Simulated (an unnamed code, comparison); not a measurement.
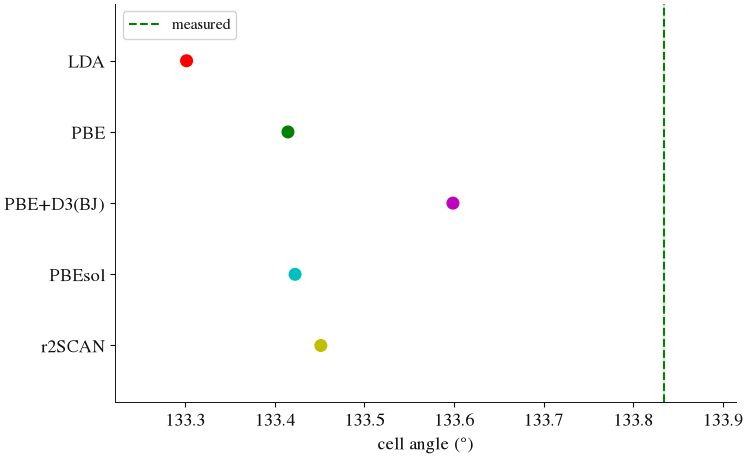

Computed with the unnamed code: density functional and related methods for the ideal system with static nuclei, beside a published experiment.

```csv
setting,value
measurement temperature,296 K
```

Caption: Cell angle beta by several levels of theory beside the measured value for Pd₃Bi₂Se₂ (monoclinic parkerite-type), space group C2/m (No. 12).

The measurement: single-crystal XRD; self-flux grown single crystal.

Settings: LDA: 420 eV, k mesh 6×6×6, own relaxed cell; PBE: 420 eV, k mesh 6×6×6, own relaxed cell; PBE+D3(BJ): 420 eV, k mesh 6×6×6, own relaxed cell; PBEsol: 420 eV, k mesh 6×6×6, own relaxed cell; r2SCAN: 500 eV, k mesh 6×6×6, own relaxed cell.

The measured value is 133.834 ± 0.001 °. Nearest: PBE+D3(BJ). From nearest to farthest: PBE+D3(BJ) 133.6 (−0.2); r2SCAN 133.5 (−0.4); PBEsol 133.4 (−0.4); PBE 133.4 (−0.4); LDA 133.3 (−0.5) (values in °). All levels lie below the measurement.

Keep in mind: about the measurement and the calculation: same monoclinic angle in the same cell setting.

Notes kept with the whole set of runs made for this paper; some concern runs or levels that aren't shown here:
- Cells, moduli and phonons were computed without spin-orbit coupling.

Wall-clock times with 14 atoms in the input, where recorded: PBE single point, 11 s; PBE cell relaxation, 3.8 min; LDA cell relaxation, 3.8 min; PBE+D3(BJ) cell relaxation, 3.9 min; PBEsol cell relaxation, 3.9 min; r2SCAN cell relaxation, 5.7 min. They ran on 8 threads of Arm Neoverse V1. The times give a sense of scale, and aren't a controlled comparison. The hosts were shared, and the unnamed code was a development build.
